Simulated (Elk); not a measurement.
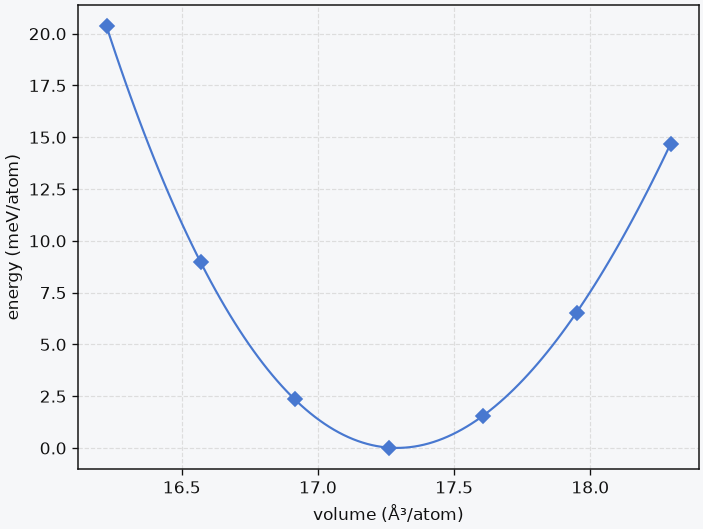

The picture above shows the energy against volume.

How it was computed, with Elk 11.2.3 (patched build): all-electron LAPW DFT, no spin polarisation; energies at scaled volumes of the given cell, shape and fractions fixed, counted from the fit's minimum, third-order Birch-Murnaghan fit. Level: PBE.

For which of these solids was it computed?
A. KBr, Pm-3m (No. 221)
B. TaRu, Pm-3m (No. 221)
C. ScCu, Pm-3m (No. 221)

Answer. C, ScCu: energy from 0.02 meV/atom to 20.37 meV/atom, V0 17.29 Å³/atom, B0 88.8 GPa. The others give: TaRu, energy from 1.08 meV/atom to 56.41 meV/atom, V0 16.01 Å³/atom, B0 250 GPa; KBr, energy from 0.02 meV/atom to 5.81 meV/atom, V0 32.94 Å³/atom, B0 15.7 GPa.

Time and hardware: 3 timed runs behind this (PBE single point; inputs of 2 atoms) needed 2.6 to 3 min of wall time each, on 4 threads of Arm Neoverse V1 or Arm Neoverse V2. Launch command: `OMP_NUM_THREADS=4 elk`. The hosts were shared with other jobs.
